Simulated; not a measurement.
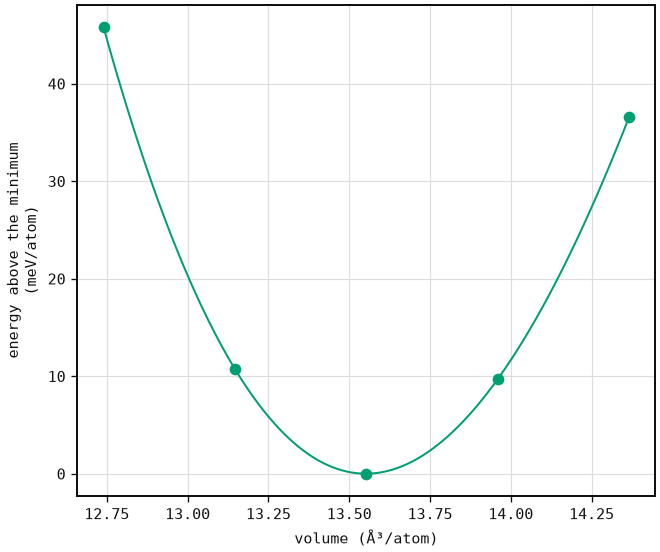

The plot gives the computed energy above the minimum against volume for Ta₂N, space group P-3m1 (No. 164).

The given structure:
```
Ta N
1.0
     3.10114    0.00000    0.00000
    -1.55057    2.68567    0.00000
     0.00000    0.00000    4.88189
Ta N
2 1
Direct
  0.66667 0.33333 0.74491
  0.33333 0.66667 0.25509
  0.00000 0.00000 0.00000
```

Calculation: third-order Birch-Murnaghan fit to density functional energies at scaled volumes of the given relaxed cell, shape and atoms relaxed at each volume (as far as symmetry leaves them free); energies count from the fitted minimum; plane waves with PAW datasets, Γ-centred k mesh. Level: PBE, no spin polarisation.

wave cutoff 420 eV; k mesh 18×18×10; occupations Gaussian; smearing width 0.1 eV.

From this curve and the settings, what does the calculation give for the pressure at the same points?

The pressure falls from 19.18 GPa at volume 12.740 Å³/atom to −13.62 GPa at 14.366 Å³/atom, and changes sign near 13.55 Å³/atom.

```tsv
volume (Å³/atom)	pressure (GPa)
12.740	19.18
13.147	8.79
13.553	-0.01
13.960	-7.41
14.366	-13.62
```

Caveats: no spin polarisation, a magnetic state may lie lower.

Wall times with 3 atoms in the input, where recorded: PBE fixed-volume relaxation (4 runs), 52 to 62 s each on one thread of Intel Xeon Platinum 8375C (Ice Lake); PBE cell relaxation, 1.8 min on one thread of Intel Xeon Platinum 8259CL (Skylake/Cascade Lake). This isn't a like-for-like benchmark. The hosts were shared with other jobs. The program was a development build.
